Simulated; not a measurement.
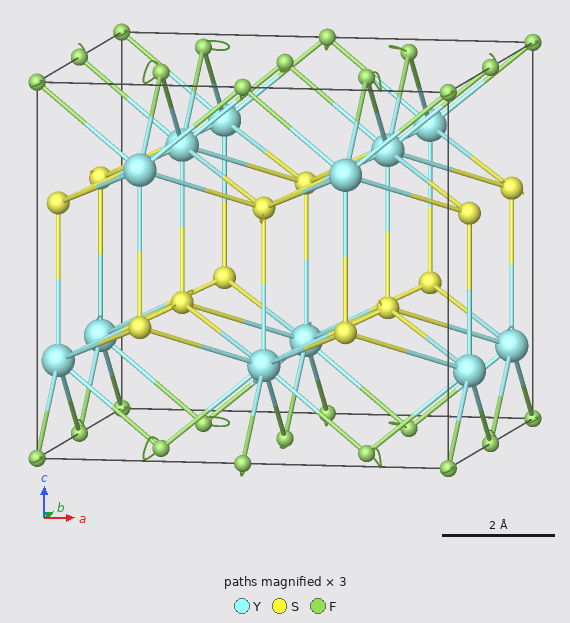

First-principles dynamics of a 24-atom cell of YSF (built on the database structure type), 120 fs long. Lines trace each atom's path, in the colour of its element; spheres stand at the starting positions. The excursions are magnified 3 times. Seen slightly off an axis in the simulation cell.

Theory: DFT, PBEsol, plane waves, PAW. Run with plane-wave cutoff 420 eV; k-point mesh 2 × 2 × 2; Fermi-Dirac smearing 0.02 eV; constant energy (NVE); velocities drawn for 200 K; time step 3 fs.

Question: Describe the motion.

Answer: Root-mean-square distances from the starting positions over the second half, with the common drift of all atoms taken out: F 0.11 Å, Y 0.07 Å, S 0.06 Å. The run lasts only 120 fs, too short to tell vibration from diffusion. Over the second half the temperature averages 96 K (spread ±14 K). The potential energy in the second half lies on average 13.0 meV per atom above the first frame.

Run time: the PBEsol dynamics run behind this (24 atoms in its input) took 4.4 min (wall time) on 4 threads of Arm Neoverse N1, with a peak memory of 1.5 GiB. The host was shared with other jobs. The program was a development build.
